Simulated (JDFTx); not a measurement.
## Electronic structure of SnS in real space

Input

```
lattice \
    3.9192919825     3.9192919825     0.0000000000 \
  -10.8470279554    10.8470279554     0.0000000000 \
    0.0000000000     0.0000000000     7.8933860226
coords-type Lattice
ion Sn     0.1200000000     0.8800000000     0.7500000000 1
ion Sn     0.8800000000     0.1200000000     0.2500000000 1
ion S      0.3490000000     0.6510000000     0.7500000000 1
ion S      0.6510000000     0.3490000000     0.2500000000 1

ion-species pseudo/Sn.upf
ion-species pseudo/S.upf
elec-cutoff 36 288
elec-ex-corr orb-GLLBsc
kpoint-folding 5 5 5
elec-n-bands 27
electronic-SCF nIterations 100 energyDiffThreshold 1e-09 residualThreshold 1e-05
electronic-minimize nIterations 30 energyDiffThreshold 1e-7
converge-empty-states yes
forces-output-coords Cartesian

dump-name run.$VAR
dump End Ecomponents EigStats BandEigs Kpoints Forces ElecDensity Dtot KEdensity
```

Run with:

```sh
jdftx -c 1 -i SnS.in -o SnS.out
```

Below, planes, directions and counts refer to the conventional cell (a = 4.15 Å, b = 11.48 Å, c = 4.18 Å, α = 90.00°, β = 90.00°, γ = 90.00°).

Space group Cmcm.

Method: JDFTx Kohn-Sham DFT of a periodic cell, GLLB-SC, PseudoDojo-SR-PBE-0.5-standard in JDFTx 1.7.0 (patched build).

The density is the valence pseudo-density of a pseudopotential calculation; it isn't the true density close to the nuclei.

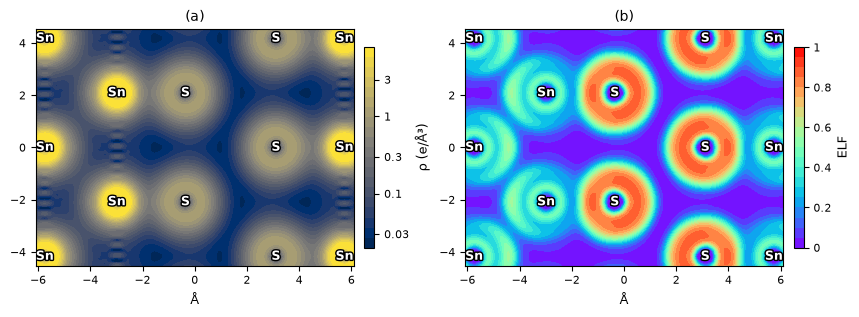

Figure 1. (a) valence pseudo-density; (b) ELF on the (100) plane of the conventional cell.

> What does the map show?

- The plane passes through Sn and S nuclei.
- Sn–S (2.63 Å): ρ at the midpoint is about 0.39 e/Å³; the ELF peaks at about 0.85 in the valence shell of S, 0.9 Å from its nucleus, and is about 0.50 at the midpoint.
- The density dies away to nearly zero in the voids.

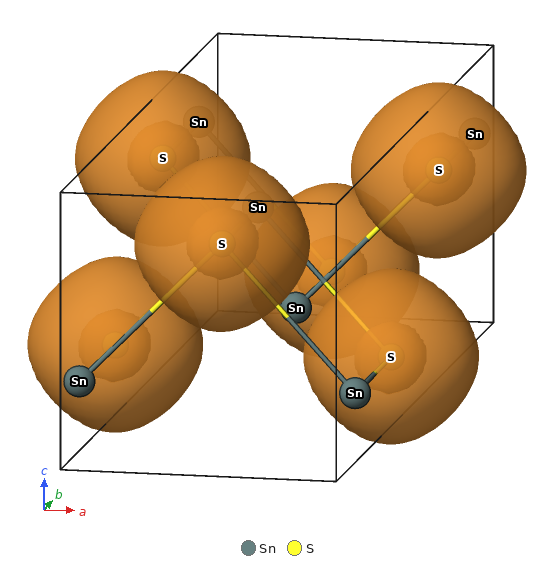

Figure 2. Isosurface of the electron localisation function at 0.65 (orange), seen slightly off an axis. Only the valence region is drawn (cores and ρ < 0.01 e/Å³ removed). Sticks mark near contacts.

> What do the ELF domains correspond to?

The ELF exceeds this value in four regions wrapped around S (the valence shell of each), counted in one cell of 8 atoms. Any copies at cell faces, edges or corners count once.


 Sn–S (2.96 Å): the ELF peaks at about 0.85 in the valence shell of S, 0.8 Å from its nucleus, and drops to about 0.25 between the two atoms.

> Does the calculation give a band gap?

It is gapped, with a Kohn–Sham gap of 1.4 eV on the k-point mesh (the band edges may lie off the mesh, which would make the gap smaller).

The GLLB-SC single point behind this (4 atoms in its input) took 6.8 min of wall time on one thread of Intel Xeon Platinum 8488C (Sapphire Rapids). The host was shared with other jobs.
